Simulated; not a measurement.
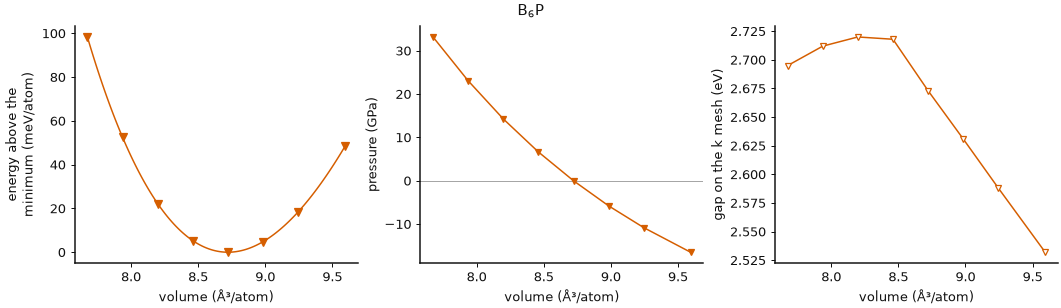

The plot gives the computed energy above the minimum, pressure and gap on the k mesh against volume for B₆P, space group R-3m (No. 166).

The given structure:
```
B P
1.0
     2.98985    1.72619    3.94314
    -2.98985    1.72619    3.94314
     0.00000   -3.45238    3.94314
B P
12 2
Direct
  0.18390 0.71751 0.18390
  0.18390 0.18390 0.71751
  0.71751 0.18390 0.18390
  0.28249 0.81610 0.81610
  0.81610 0.28249 0.81610
  0.81610 0.81610 0.28249
  0.01277 0.32656 0.01277
  0.01277 0.01277 0.32656
  0.32656 0.01277 0.01277
  0.67344 0.98723 0.98723
  0.98723 0.67344 0.98723
  0.98723 0.98723 0.67344
  0.40515 0.40515 0.40515
  0.59485 0.59485 0.59485
```

Calculation: third-order Birch-Murnaghan fit to density functional energies at scaled volumes of the given relaxed cell, shape and atoms relaxed at each volume (as far as symmetry leaves them free); energies count from the fitted minimum; plane waves with PAW datasets, Γ-centred k mesh. Level: r2SCAN, no spin polarisation.

- wave cutoff: 500 eV
- k mesh: 6×6×6
- occupations: Gaussian
- smearing width: 0.02 eV

**Give the fitted equation-of-state parameters.**

A third-order Birch–Murnaghan fit gives V0 = 8.72 Å³/atom, B0 = 206 GPa and B′ = 3.6.

**Read off the course of the pressure.**

It falls from 33.18 GPa at volume 7.675 Å³/atom to −16.49 GPa at 9.594 Å³/atom, and changes sign near 8.72 Å³/atom.

The computed values:

```tsv
volume (Å³/atom)	energy above the minimum (meV/atom)	pressure (GPa)	gap on the k mesh (eV)
7.675	98.3	33.18	2.695
7.937	52.6	23.07	2.712
8.198	22.2	14.29	2.720
8.460	5.3	6.65	2.718
8.722	0.0	0.00	2.673
8.983	4.8	-5.78	2.631
9.245	18.5	-10.81	2.588
9.594	48.4	-16.49	2.532
```

Wall-clock times with 14 atoms in the input, where recorded: r2SCAN fixed-volume relaxation (7 runs), 23 to 32 s each; r2SCAN cell relaxation, 30 s. They ran on 4 threads of Intel Xeon at 2.7 GHz. Launch command: `dft run input.yaml --threads 4 --pin off --max-ram 10240MiB --backend cpu --events-out ev --progress --plain --runs-dir out`. Each time covers all that its run computed. The hosts were shared, so the times are rough. The program was a development build.
